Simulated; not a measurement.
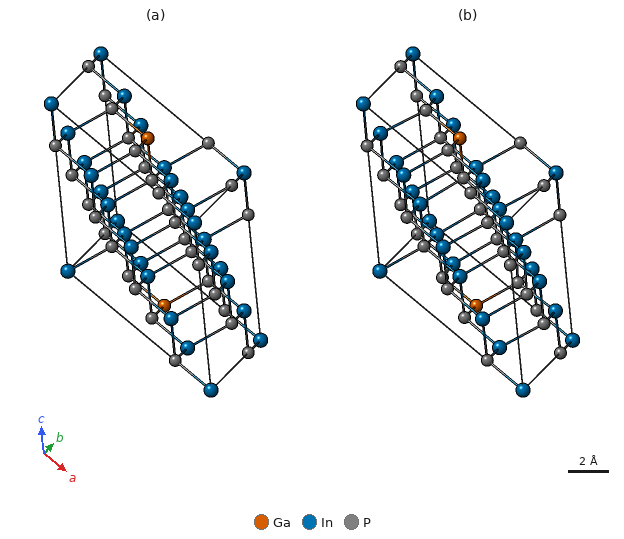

The structure of a defect cell of composition In15GaP16 before (left) and after (right) a relaxation, at one scale.

A ball-and-stick model of the cell of the calculation, seen slightly off an axis.

Case: Ga on a In site (a), charge +0, atoms relaxed at the host's cell.

The calculation used DFT PBE, scalar-relativistic, plane waves, PAW. Settings: plane-wave cutoff 420 eV; k-point mesh 2 × 2 × 2; occupations gaussian; smearing width 0.02 eV; mesh shifted by (0.5, 0.5, 0.5); no spin polarisation; atoms relaxed in a fixed cell; force threshold 0.025 eV/Å; at most 45 steps.

Question: Summarise the run.

Answer: After 3 geometry steps the energy has fallen by 0.290 eV per cell of the calculation. The largest force component goes from 0.53 to 0.0035 eV/Å. The largest moves, 0.14 Å, are those of P atoms. Largest moves by element: P 0.14 Å, In 0.04 Å. Ga stays in place. The cell doesn't change. Among the contacts that change: Ga–P 2.581 → 2.437 Å, In–P 2.581 → 2.603 Å. Among the angles between lasting bonds that change: P–In–P 109.5° → 112.1°, In–P–In 109.5° → 107.0°, Ga–P–In 109.5° → 111.9°.

Run time: a run of the PBE relaxation behind this (32 atoms in its input) took 68 s of wall time on 4 threads of Arm Neoverse V1, with a peak memory of 1.8 GiB. Command: `dft run input.yaml --threads 4 --pin off --max-ram 6144MiB --backend cpu --events-out ev --progress --plain --runs-dir out`. The machine was shared, so the time is rough. The program was a development build.
